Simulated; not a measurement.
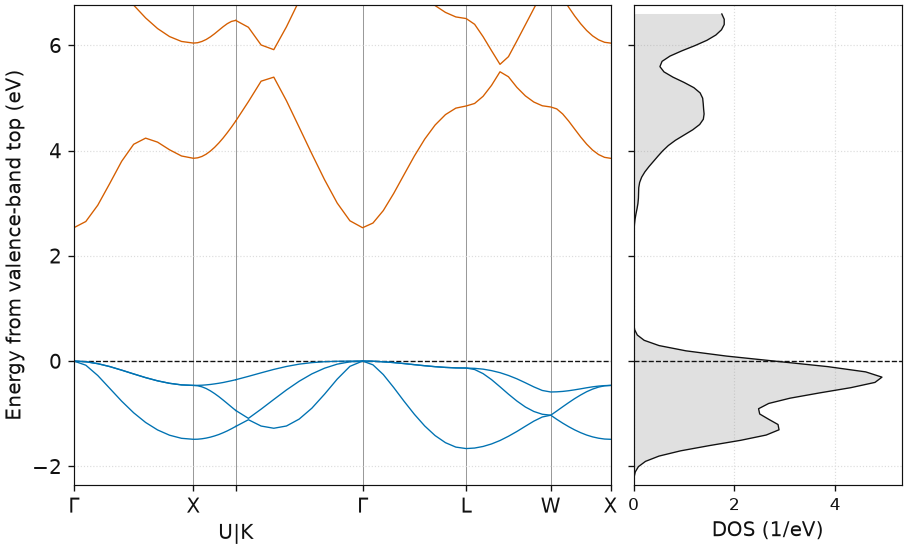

Band structure and density of states. Energies are counted from the top of the valence band. The DOS curve is built from the levels of the k mesh with Gaussians 0.55 eV wide, which also blur the band edges; ripples of that width can come from the mesh.

System: antifluorite-type Na₂S, space group Fm-3m, 3 atoms in the primitive cell, relaxed with r2SCAN.

```cif
data_structure
_symmetry_space_group_name_H-M 'Fm-3m'
_symmetry_Int_Tables_number 225
_cell_length_a 6.5109
_cell_length_b 6.5109
_cell_length_c 6.5109
_cell_angle_alpha 90.000
_cell_angle_beta 90.000
_cell_angle_gamma 90.000
_cell_volume 276.01
loop_
_atom_site_label
_atom_site_type_symbol
_atom_site_symmetry_multiplicity
_atom_site_Wyckoff_symbol
_atom_site_fract_x
_atom_site_fract_y
_atom_site_fract_z
_atom_site_occupancy
Na1 Na 8 c 0.25000 0.75000 0.75000 1
S1 S 4 a 0.00000 0.00000 0.00000 1
```

PBE, built-in PAW set, no spin polarisation, no spin-orbit coupling, 8×8×8 k mesh, 420 eV cutoff, Fermi-Dirac smearing of 0.02 eV.

Metal, semiconductor or insulator, and what is the gap?

Answer. The bands leave a gap. The gap along this path is 2.53 eV and direct: both edges lie at Γ.

Where is the tallest peak of the filled states in the window?

Answer. Within the window shown, the tallest peak of the filled states lies 0.3 eV under the valence-band top, at about 4.9 states per eV and cell.

How much do the top valence band and the lowest conduction band disperse along the path?

Answer. The top valence band spans 0.6 eV and the lowest conduction band 3.0 eV.

LDA, GGA and most meta-GGA functionals understate gaps. The cell comes from a database of computed structures, and whether it is the stable form of this composition wasn't checked.

The PBE band structure behind this (3 atoms in its input) took 1.2 s (wall time) on 2 threads of AMD EPYC 7R13 (Zen 3). Command: `dft run input.yaml --threads 2 --pin off --max-ram 29491MiB --backend cpu --events-out ev --progress --plain --runs-dir out`. The host was shared, so the time is rough. The program was a development build.
